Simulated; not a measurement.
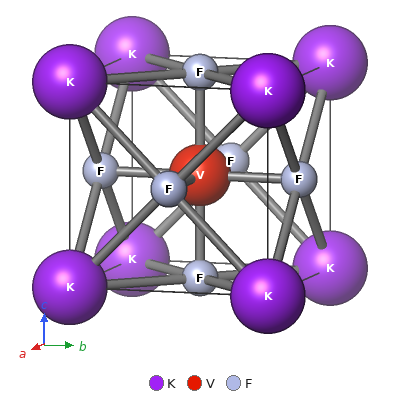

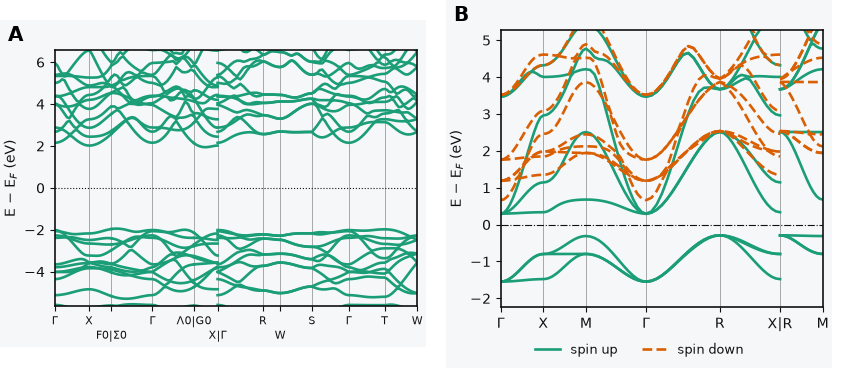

The first picture shows a structure, the second two computed band structures of different materials (energies from the Fermi level, put mid-gap where there is a gap). The structure was calculated with DFT PBEsol, scalar-relativistic, plane waves, PAW, spin-polarised.

> Which plot belongs to the structure shown?

B. The structure is KVF₃, space group Pm-3m, 5 atoms in the cell, and the calculation gives a gap of 0.6 eV. The other plot: A is BeI₂, space group Ibam, 6 atoms in the cell (PBEsol, gap 3.9 eV).

Time and hardware: of two timed runs behind this, the shorter took 61 s of wall time and the longer 3.2 min, on one thread of Arm Neoverse V1 or Arm Neoverse V2. Shared hosts; development build.
